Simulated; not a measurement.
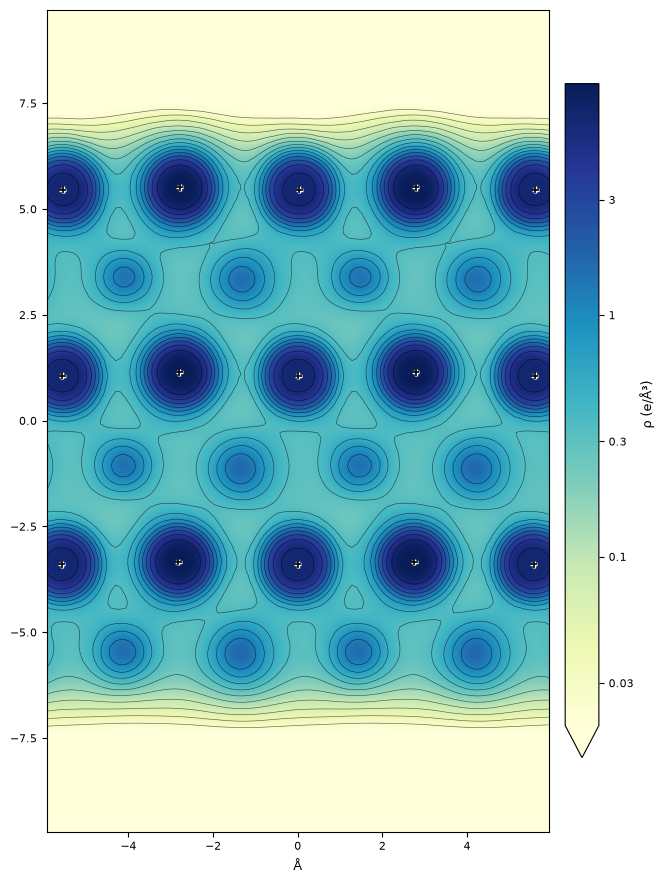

The valence charge density (pseudo) on a plane through atoms (crosses mark nuclei in the plane).

The calculation used DFT PBE, scalar-relativistic, plane waves, PAW.

Candidates:
A. MoIr (slab), a = 2.77 Å, b = 4.84 Å, c = 26.14 Å, α = 90.00°, β = 90.00°, γ = 90.00°. Computed without spin polarisation.
B. Hf₃N₂, a = 3.23 Å, b = 3.23 Å, c = 23.38 Å, α = 90.00°, β = 90.00°, γ = 120.00°. Space group R-3m; a structure from a database of computed crystals, not necessarily the ambient phase.

Which candidate gave the map?

Candidate A: MoIr on the (11̄0) plane of the calculation cell, a cut from vacuum to vacuum, which holds Mo and Ir.

Run times: of two timed runs behind this, the shorter needed 3 min of wall time and the longer 4.7 min, on 4 to 8 threads of Arm Neoverse N1 or Arm Neoverse V1. Shared hosts; development build.
